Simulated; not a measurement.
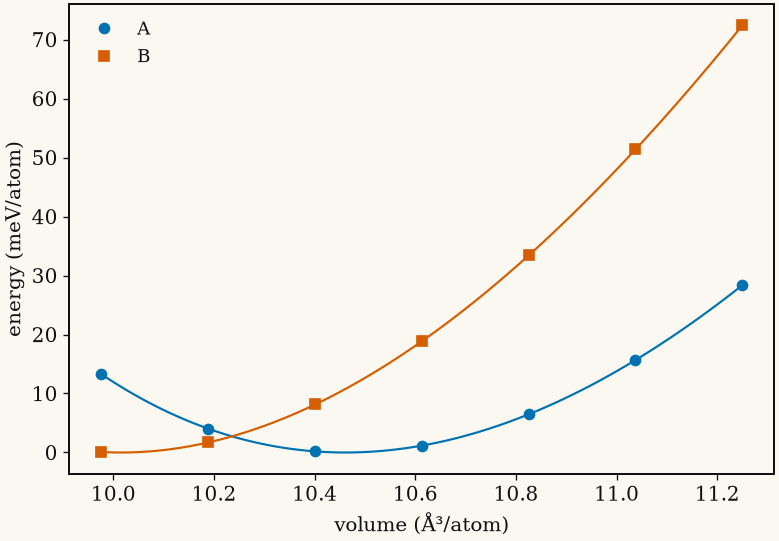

The figure compares two calculations of the energy against volume, each curve from its own zero. The first is for NaTiO₂, space group R-3m (No. 166).

The cell holds 4 atoms.

Computed with an electronic-structure code: all-electron LAPW DFT, no spin polarisation; energies at scaled volumes of the given cell, shape and fractions fixed, counted from the fit's minimum, third-order Birch-Murnaghan fit. Level: r2SCAN.

| setting | value |
| --- | --- |
| k mesh | 10×10×10 |
| occupations | Fermi–Dirac |
| smearing width | 0.05 eV |
| potentials | all electron LAPW, scalar relativistic |
| program settings | basis error eV/atom 0.002 |

In the second, the level changes from r2SCAN to LDA.

Which of A and B is the second calculation, and what did the change do?

Answer. B. The equilibrium volume falls from 10.46 to 10.02 Å³/atom (−4.2 %) and the bulk modulus rises from 174 to 188 GPa (+8.0 %).

For r2SCAN, limits of the calculation: the atomic fractions, and in a volume scan the shape, are frozen while scaling, which makes layered, chain and framework solids too stiff.

For LDA, limits of the calculation: the fit and the printed pressures may not fully agree, or the minimum may lie near the end of the range; the atomic fractions, and in a volume scan the shape, are frozen while scaling, which makes layered, chain and framework solids too stiff.

V0 and the bulk modulus come from third-order Birch–Murnaghan fits.

Wall-clock times with 4 atoms in the input: LDA equation of state, 3.4 min; r2SCAN equation of state, 3.7 min. They ran on 2 threads of AMD EPYC 7R43 (Zen 3). Each time covers all that its run computed. The hosts were shared with other jobs. The program was a development build.
